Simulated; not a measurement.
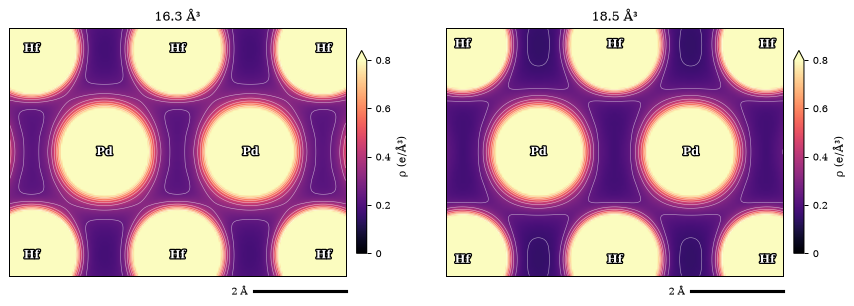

HfPd. The valence electron density of cells scaled evenly to different volumes (given per atom above each panel), on the (011) plane of each (indices in the axes of the cell below), at one length scale and on one colour scale.

A structure from a database of computed crystals, not necessarily the ambient phase.

Method: DFT PBE, scalar-relativistic, plane waves, PAW.

The density is the valence pseudo-density of a PAW calculation; it isn't the true density close to the nuclei.

The largest cell:

```
CELL_PARAMETERS angstrom
3.33102 0.00000 0.00000
0.00000 3.33102 0.00000
0.00000 0.00000 3.33102
ATOMIC_POSITIONS crystal
Hf 0.00000 0.00000 0.00000
Pd 0.50000 0.50000 0.50000
```

| volume (Å³/atom) | Hf–Pd contact in the plane (Å) | ρ at its midpoint (e/Å³) | pressure (GPa) | 
| --- | --- | --- | --- |
| 16.26 | 2.764 | 0.314 | 25.0 | 
| 18.06 | 2.863 | ? | ? | 
| 18.48 | 2.885 | 0.261 | 0.0 | 

Estimate the missing row, and compare with the calculation.

Answer. Over the known rows ln ρ falls by 1.53 per Å of Hf–Pd distance (the line through the two), which gives 0.270 e/Å³ at 2.863 Å; the calculation gives 0.270 e/Å³. For the pressure, a straight line in volume between the neighbouring rows gives 4.7 GPa; the calculation gives 3.6, lower because pressure rises ever faster on compression.

Wall-clock times with 2 atoms in the input: PBE single point (2 runs), 4.1 to 4.6 s each; PBE cell relaxation, 21 s. They ran on one thread of Intel Xeon Platinum 8375C (Ice Lake). Launch command: `dft run input.yaml --threads 1 --pin off --max-ram 2560MiB --backend cpu --events-out ev --progress --plain --runs-dir out`. The times give a sense of scale, and aren't a controlled comparison. The hosts were shared, and the program was a development build.
